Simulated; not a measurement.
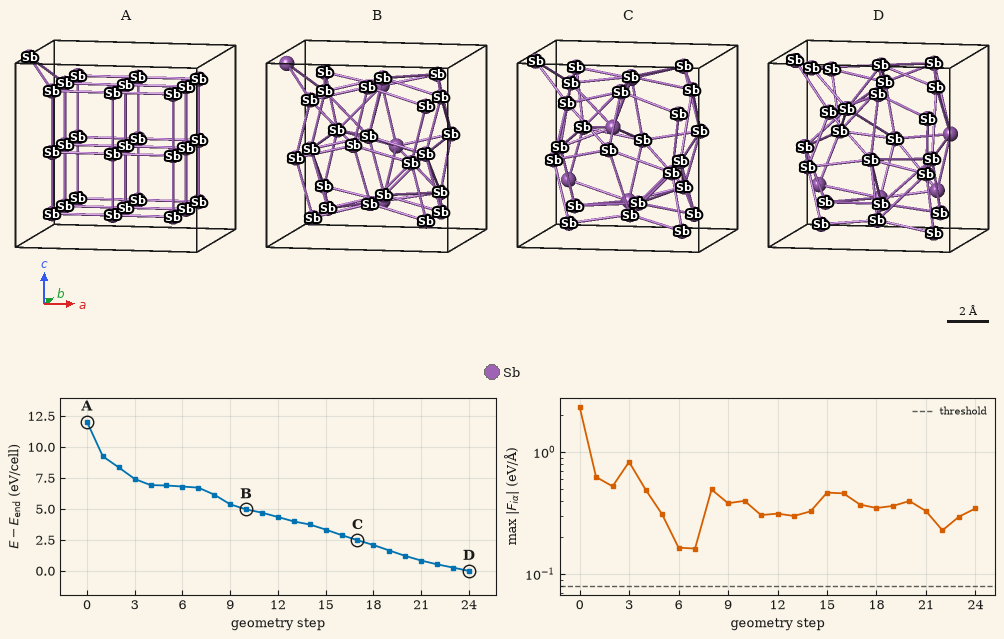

Frames of a relaxation of a defect cell of composition Sb, marked on the history of the run. Style: ball-and-stick. Shown: the cell of the calculation (origin shifted), from a free direction.

It is an interstitial Sb in Pm-3m Sb. The run prepares the start of a later molecular dynamics calculation, from a guessed geometry.

All numbers below come from DFT PBEsol, scalar-relativistic, plane waves, PAW. (plane-wave cutoff 420 eV; k-point mesh 1 × 1 × 1; occupations fermi dirac; smearing width 0.15 eV; no spin polarisation; atoms relaxed in a fixed cell; force threshold 0.08 eV/Å; at most 25 steps)

> Describe the path.

The relaxation stopped without meeting its thresholds, so the last structure isn't shown to be converged. It used up its limit of 25 steps. A Sb atom moves most: 2.58 Å along [−2 1 2]. The cell doesn't change. Among the contacts that change: Sb–Sb 3.083 → 5.395 Å, Sb–Sb 5.341 → 3.048 Å, Sb–Sb 3.083 → 5.217 Å, Sb–Sb 5.341 → 3.305 Å. New near contacts form, among them: Sb–Sb (4.36 → 2.80 Å), Sb–Sb (5.34 → 3.05 Å), Sb–Sb (5.34 → 3.31 Å). Near contacts open, among them: Sb–Sb (2.67 → 3.88 Å). Bond angles that change, for instance: Sb–Sb–Sb 90.0° → 168.7°, Sb–Sb–Sb 180.0° → 110.3°, Sb–Sb–Sb 126.3° → 63.8°. The energy falls by 12.048 eV per cell of the calculation in 24 geometry steps. The largest force component goes from 2.4 to 0.35 eV/Å. From step 0 to 10: Sb atoms move most (0.74 Å), energy −7.081 eV per cell of the calculation. From step 10 to 17: a Sb atom moves most (0.88 Å), energy −2.486 eV per cell of the calculation. From step 17 to 24: a Sb atom moves most (1.28 Å), energy −2.480 eV per cell of the calculation.

| step | E − E(0), meV/atom | largest force component, eV/Å |
| --- | --- | --- |
| 0 | 0.00 | 2.3587 |
| 1 | -99.98 | 0.6257 |
| 2 | -131.91 | 0.5241 |
| 3 | -165.06 | 0.8321 |
| 4 | -182.93 | 0.4930 |
| 5 | -184.01 | 0.3096 |
| 6 | -187.03 | 0.1647 |
| 7 | -190.21 | 0.1618 |
| 8 | -210.35 | 0.4940 |
| 9 | -238.20 | 0.3810 |
| 10 | -252.91 | 0.3987 |
| 11 | -262.35 | 0.3046 |
| 12 | -274.84 | 0.3130 |
| 13 | -287.61 | 0.2996 |
| 14 | -296.42 | 0.3268 |
| 15 | -311.05 | 0.4656 |
| 16 | -326.96 | 0.4590 |
| 17 | -341.70 | 0.3716 |
| 18 | -355.51 | 0.3481 |
| 19 | -371.38 | 0.3622 |
| 20 | -386.93 | 0.3973 |
| 21 | -400.30 | 0.3283 |
| 22 | -411.21 | 0.2282 |
| 23 | -420.57 | 0.2955 |
| 24 | -430.28 | 0.3454 |

Limits of the set-up: the program's low-accuracy preset was used.

Timing: the PBEsol relaxation behind this (28 atoms in its input) lasted 40 s of wall time on 4 threads of Intel Xeon Platinum 8581C (Emerald Rapids), with a peak memory of 0.94 GiB. The command was `dft run input.yaml --threads 4 --pin off --max-ram 10240MiB --backend cpu --events-out ev --progress --plain --runs-dir out`. The host was shared with other jobs. The program was a development build.
